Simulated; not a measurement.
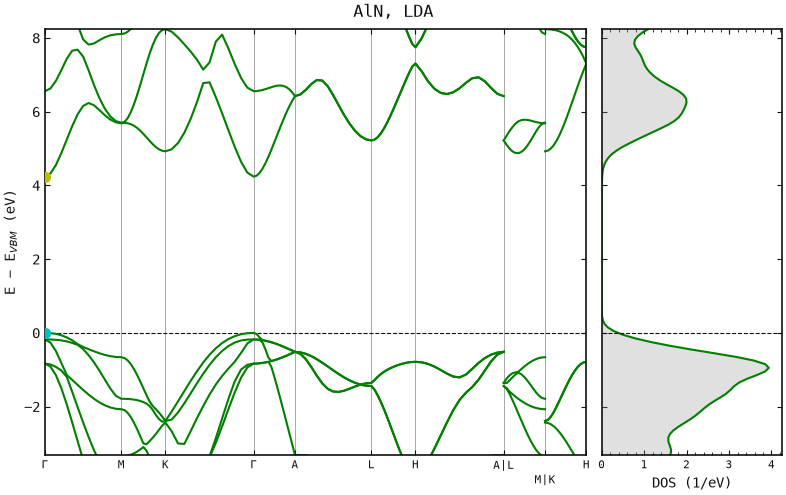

What does this figure show?

Band structure and density of states of wurtzite AlN, space group P6_3mc (No. 186), 4 atoms in the cell (a = 3.113 Å, c = 4.981 Å (hexagonal axes)). Computed with an electronic-structure code: LDA, built-in PAW, no spin polarisation, no spin-orbit coupling, 10×10×6 k mesh, 420 eV cutoff. Energies are counted from the top of the valence band. The DOS curve is built from the levels of the k mesh with Gaussians 0.55 eV wide, which also blur the band edges; ripples of that width can come from the mesh.

The material is gapped. The gap along this path is 4.24 eV and direct: both edges lie at Γ. The top valence level at Γ is a single band, not degenerate (spin aside). The next level lies only 0.18 eV lower. The top valence band spans 2.4 eV and the lowest conduction band 3.1 eV. The direct gaps are 6.94 eV at A, 7.32 eV at K and 6.58 eV at L.

The PAW data sets were made with another functional. LDA, GGA and most meta-GGA functionals understate gaps. The cell is at −5 GPa in this functional.

Timing: the LDA band structure behind this (4 atoms in its input) needed 2.3 s of wall time on 2 threads of Intel Xeon 6975P-C (Granite Rapids). The command was `dft run input.yaml --threads 2 --pin off --max-ram 5120MiB --backend cpu --events-out ev --progress --plain --runs-dir out`. The host was shared, and the program was a development build.
